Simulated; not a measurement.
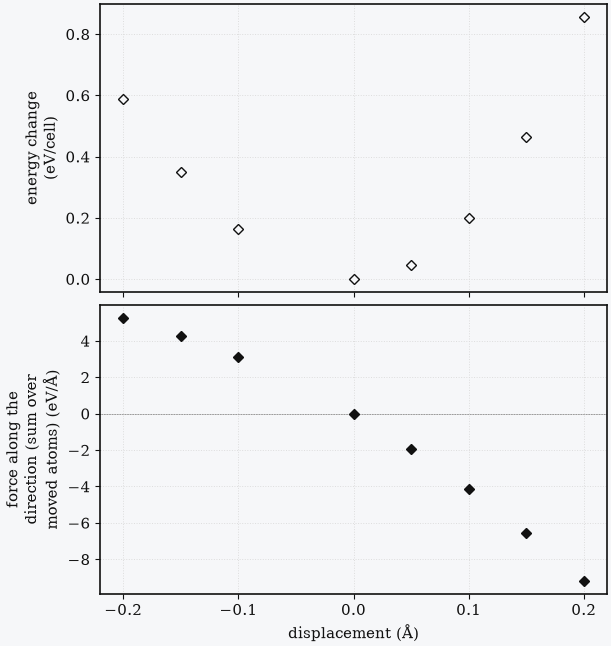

Plotted: energy change and force along the direction (sum over moved atoms) against displacement for NaCNO, space group Cm (No. 8).

Structure:
```
CELL_PARAMETERS angstrom
3.10302 -1.78956 -0.36915
3.10302 1.78956 -0.36915
-3.26233 0.00000 5.45407
ATOMIC_POSITIONS crystal
Na 0.99072 0.99072 0.48000
C 0.99786 0.99786 0.99232
N 0.16822 0.16822 0.22701
O 0.82320 0.82320 0.75067
```

Method: all atoms of one element of a crystal moved along a line, all else fixed, by plane-wave density functional theory with PAW datasets, free energies less that of the undisturbed cell; scalar-relativistic. Level: PBE with D3(BJ), no spin polarisation.

wave cutoff 420 eV; k mesh 8×8×6; occupations Gaussian; smearing width 0.05 eV; k shift (0, 0, 0) (mesh steps); start relaxed; moved element O; direction (0.5774, 0.5774, 0.5774) (Cartesian unit vector).

**Is the given structure stable along this path?**

Yes: the energy rises on both sides of the starting structure, which is therefore a minimum along this path.

**Read off the course of the force along the direction (sum over moved atoms).**

It falls from 5.2 eV/Å at displacement −0.20 Å to −9.2 eV/Å at 0.20 Å, and changes sign near 0.00 Å.

**What does the calculation give for the harmonic force constant k (E = k x²/2 near the start)?**

36.1 eV/Å².

Cost: 8 of the runs behind this (PBE+D3(BJ) single point; inputs of 4 atoms) needed 13 to 20 s of wall time each (median 14 s), on one thread of Arm Neoverse V2. Launch command: `dft run input.yaml --threads 1 --pin off --max-ram 2560MiB --backend cpu --events-out ev --progress --plain --runs-dir out`. The hosts were shared, so the times are rough. The program was a development build.
